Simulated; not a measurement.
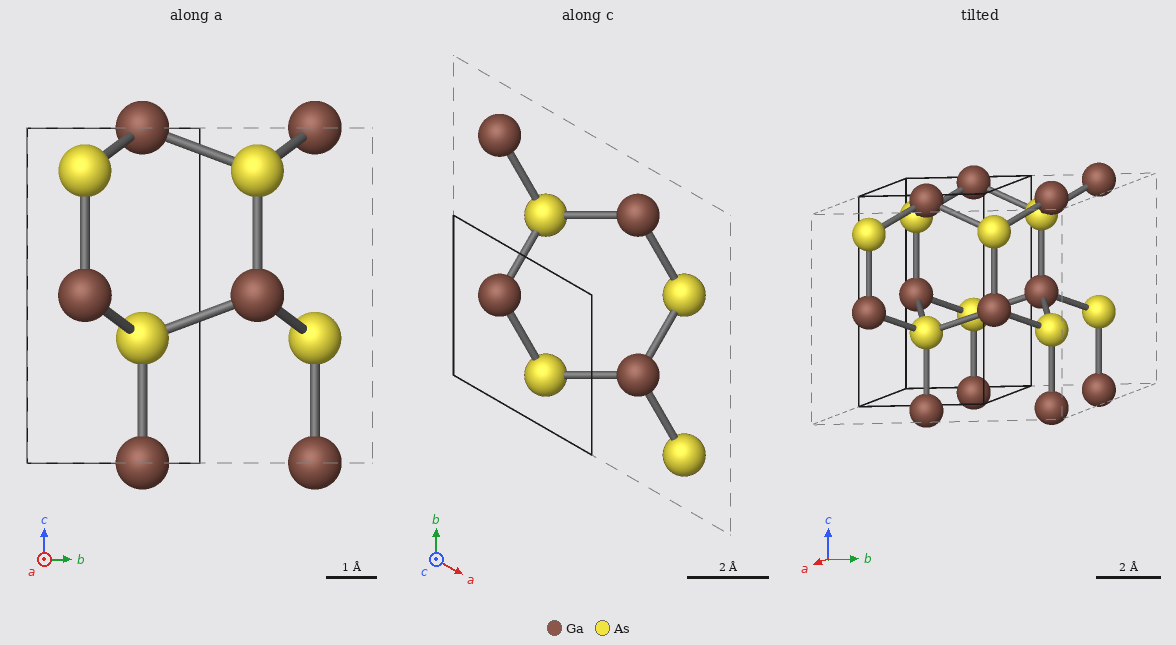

Crystal structure, ball-and-stick style, seen along the a axis, along the c axis and slightly off an axis. One conventional unit cell is drawn solid; the view covers 2×2×1 cells.

Characterise what is shown.

- The material is GaAs.
- Space group P6_3mc (No. 186), lattice primitive hexagonal.
- The prototype is wurtzite.
- The cell comprises 2 formula units: 2 Ga, 2 As.
- Each Ga atom is coordinated by four As in a tetrahedral arrangement at about 2.5 Å. Each As atom has four Ga in a tetrahedral arrangement at about 2.5 Å around it.
- The bonds build a three-dimensional framework.

The initial geometry was a structure listed in the Materials Project. It was relaxed with the program, DFT PBE, scalar-relativistic, plane waves, PAW under a constraint or pressure on the cell, so some stress remains.

Cost: the PBE cell relaxation behind this (4 atoms in its input) took 1.7 min (wall time) on one thread of Intel Xeon Platinum 8488C (Sapphire Rapids), with a peak memory of 0.51 GiB. The host was shared, so the time is rough. The program was a development build.
